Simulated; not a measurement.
Al3Cu

```cif
data_structure
_symmetry_space_group_name_H-M 'P 1'
_symmetry_Int_Tables_number 1
_cell_length_a 3.8924
_cell_length_b 5.5046
_cell_length_c 11.0092
_cell_angle_alpha 90.000
_cell_angle_beta 90.000
_cell_angle_gamma 90.000
_cell_volume 235.88
loop_
_atom_site_label
_atom_site_type_symbol
_atom_site_fract_x
_atom_site_fract_y
_atom_site_fract_z
_atom_site_occupancy
Al1 Al 0.50000 0.75000 0.37500 1
Al2 Al 0.50000 0.25000 0.62500 1
Al3 Al 0.50000 0.75000 0.87500 1
Al4 Al 0.50000 0.25000 0.12500 1
Al5 Al 0.50000 0.75000 0.12500 1
Al6 Al 0.50000 0.25000 0.37500 1
Al7 Al 0.50000 0.75000 0.62500 1
Al8 Al 0.50000 0.25000 0.87500 1
Al9 Al 0.00000 0.00000 0.25000 1
Al10 Al 0.00000 0.50000 0.50000 1
Al11 Al 0.00000 0.00000 0.75000 1
Al12 Al 0.00000 0.50000 0.00000 1
Cu1 Cu 0.00000 0.50000 0.25000 1
Cu2 Cu 0.00000 0.00000 0.50000 1
Cu3 Cu 0.00000 0.50000 0.75000 1
Cu4 Cu 0.00000 0.00000 0.00000 1
```

Space group Pm-3m; a cell that goes back to a database of computed crystals (as listed there, or changed since), not necessarily the ambient phase; computed without spin polarisation.

Theory: DFT PBEsol, scalar-relativistic, plane waves, PAW.

Q: What will maps of the valence pseudo-density and electron localisation function show?

A: Al–Cu (2.75 Å): the density is about 0.24 e/Å³ at the midpoint, with its minimum of 0.21 e/Å³ about 1.2 Å from Al; the ELF is about 0.40 at the midpoint.

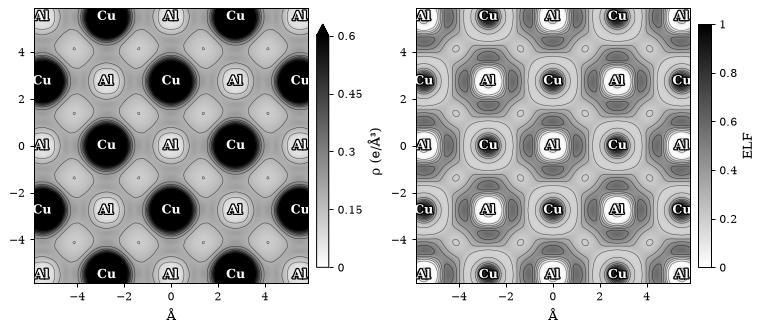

Computed valence pseudo-density and electron localisation function on the (100) plane of the calculation cell, in this order. 

Run time: the PBEsol single point behind this (16 atoms in its input) took 83 s of wall time on 2 threads of Arm Neoverse V2, with a peak memory of 1.3 GiB. Command: `dft run input.yaml --threads 2 --pin off --max-ram 5120MiB --backend cpu --events-out ev --progress --plain --runs-dir out`. The host was shared, and the program was a development build.
